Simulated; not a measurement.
Consider Te4Mo3.

```
Te Mo
1.0
     9.89477    0.00000    0.00000
    -4.94739    8.56912    0.00000
     0.00000    0.00000   11.40014
Te Mo
24 18
Direct
  0.00000 0.00000 0.29804
  0.66667 0.33333 0.63138
  0.33333 0.66667 0.96471
  0.66667 0.33333 0.03529
  0.33333 0.66667 0.36862
  0.00000 0.00000 0.70196
  0.62316 0.99272 0.24899
  0.28982 0.32605 0.58232
  0.95649 0.65938 0.91566
  0.00728 0.63044 0.24899
  0.67395 0.96377 0.58232
  0.34062 0.29711 0.91566
  0.36956 0.37684 0.24899
  0.03623 0.71018 0.58232
  0.70289 0.04351 0.91566
  0.04351 0.34062 0.08434
  0.71018 0.67395 0.41768
  0.37684 0.00728 0.75101
  0.65938 0.70289 0.08434
  0.32605 0.03623 0.41768
  0.99272 0.36956 0.75101
  0.29711 0.95649 0.08434
  0.96377 0.28982 0.41768
  0.63044 0.62316 0.75101
  0.85624 0.02114 0.10136
  0.52291 0.35447 0.43469
  0.18957 0.68780 0.76803
  0.97886 0.83511 0.10136
  0.64553 0.16844 0.43469
  0.31220 0.50177 0.76803
  0.16489 0.14376 0.10136
  0.83156 0.47709 0.43469
  0.49823 0.81043 0.76803
  0.81043 0.31220 0.23197
  0.47709 0.64553 0.56531
  0.14376 0.97886 0.89864
  0.68780 0.49823 0.23197
  0.35447 0.83156 0.56531
  0.02114 0.16489 0.89864
  0.50177 0.18957 0.23197
  0.16844 0.52291 0.56531
  0.83511 0.85624 0.89864
```

Space group R-3; computed without spin polarisation.

Theory: DFT PBEsol, plane waves, PAW.

### Predict the valence pseudo-density and electron localisation function between the atoms.

Te–Mo (2.68 Å): the density is about 0.44 e/Å³ at the midpoint; the ELF is about 0.40 at the midpoint.

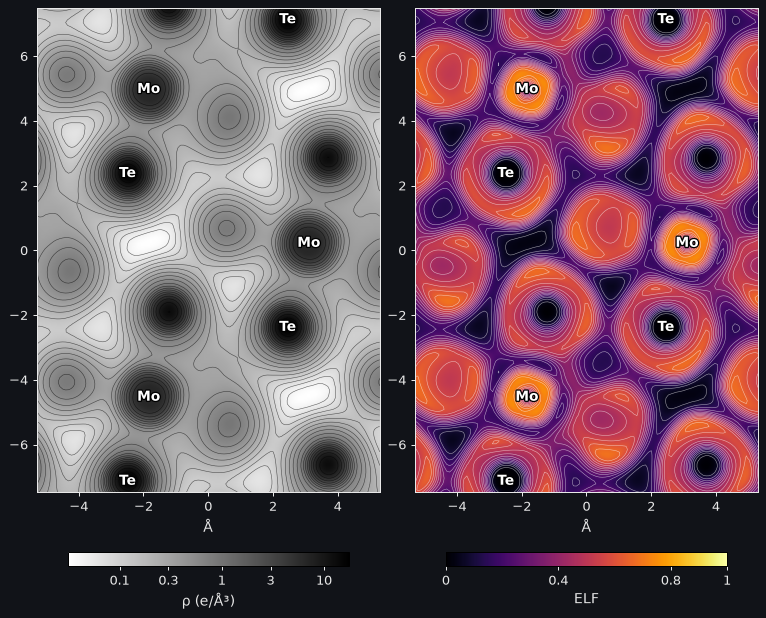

Computed valence pseudo-density and electron localisation function on the (101) plane of the conventional cell, in this order. Atoms just off the plane (Te, 0.3 Å away) can leave unmarked features too.

Core electrons are frozen (PAW), and the valence fields are smoothed inside the atomic spheres.

The run behind this (14 atoms in its input) took 5.5 min of wall time on one thread of Arm Neoverse V1. The host was shared, so the time is rough. The program was a development build.
